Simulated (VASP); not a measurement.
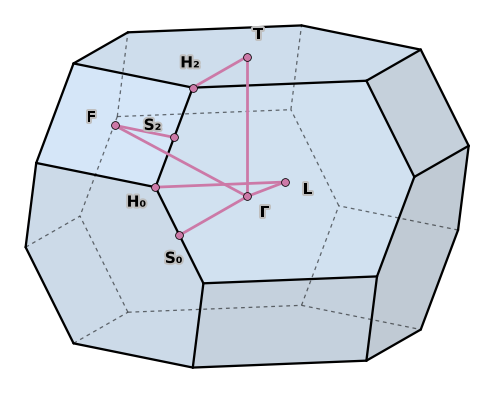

Crystal: MgO2, a cell listed in the Materials Project, as set up for an electronic-structure calculation. The figure shows the first Brillouin zone with its special points and a band path. All values are computed from the atomic coordinates in the standard setting (tolerance 0.002 Å).

Labels and path follow the convention of Hinuma et al. (2017), as computed by seekpath.

> Name the Bravais lattice of the crystal.

A rhombohedral lattice (hR; extended symbol hR1). The zone is a truncated octahedron in its combinatorial type: 14 faces (6 with 4 edges, 8 with 6 edges), 36 edges, 24 vertices.

> Write the standard path through the labelled points.

Γ–T–H₂ | H₀–L–Γ–S₀ | S₂–F–Γ

Cost: the PBEsol single point behind this (3 atoms in its input) needed 47 s of wall time on one MPI rank of Intel Xeon Platinum 8488C (Sapphire Rapids). The host was shared with other jobs, which can slow a run.
